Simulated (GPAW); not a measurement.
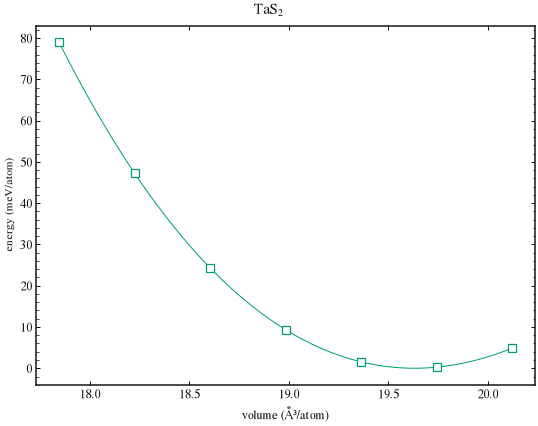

The plot gives the computed energy against volume for TaS₂, space group P-3m1 (No. 164).

The given structure:
```
CELL_PARAMETERS angstrom
3.35000 0.00000 0.00000
-1.67500 2.90119 0.00000
0.00000 0.00000 5.86000
ATOMIC_POSITIONS crystal
Ta 0.00000 0.00000 0.00000
S 0.66667 0.33333 0.75000
S 0.33333 0.66667 0.25000
```

Computed with GPAW 26.7.0: PAW DFT in plane waves, on a grid or in atomic orbitals, no spin polarisation; energies at scaled volumes of the given cell, shape and fractions fixed, counted from the fit's minimum, third-order Birch-Murnaghan fit. Level: PBEsol.

- k mesh: 9×9×5
- occupations: Fermi–Dirac
- smearing width: 0.05 eV
- potentials: PAW data sets made by gpaw setup for the functional
- wave cutoff: 600 eV
- program settings: basis pw

This calculation gives: equilibrium volume 19.63 Å³/atom and bulk modulus 132 GPa.

Now S is replaced by Se on all its sites, which gives TaSe₂ in the same structure. The second calculation uses k mesh 9×9×4. Predict the effect.

The equilibrium volume rises from 19.63 to 22.91 Å³/atom (+17 %) and the bulk modulus falls from 132 to 108 GPa (−18 %).

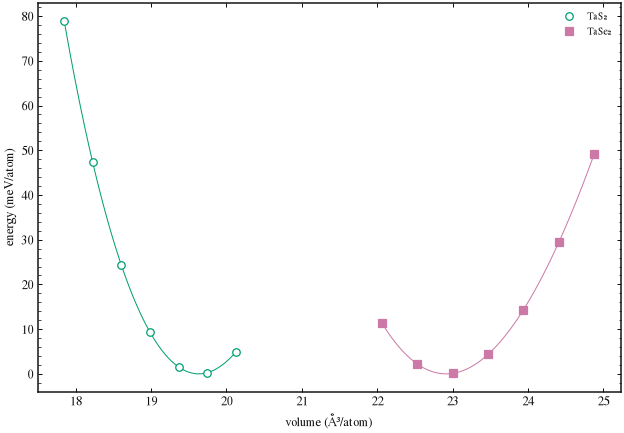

The two results together.

For both, limits of the calculation: the atomic fractions, and in a volume scan the shape, are frozen while scaling, which makes layered, chain and framework solids too stiff.

V0 and the bulk modulus come from third-order Birch–Murnaghan fits.

Of two timed runs behind this (PBEsol equation of state; inputs of 3 atoms), the shorter took 4.5 min of wall time and the longer 4.6 min, on one thread of Arm Neoverse V1 or Intel Xeon Platinum 8259CL (Skylake/Cascade Lake). The hosts were shared with other jobs.
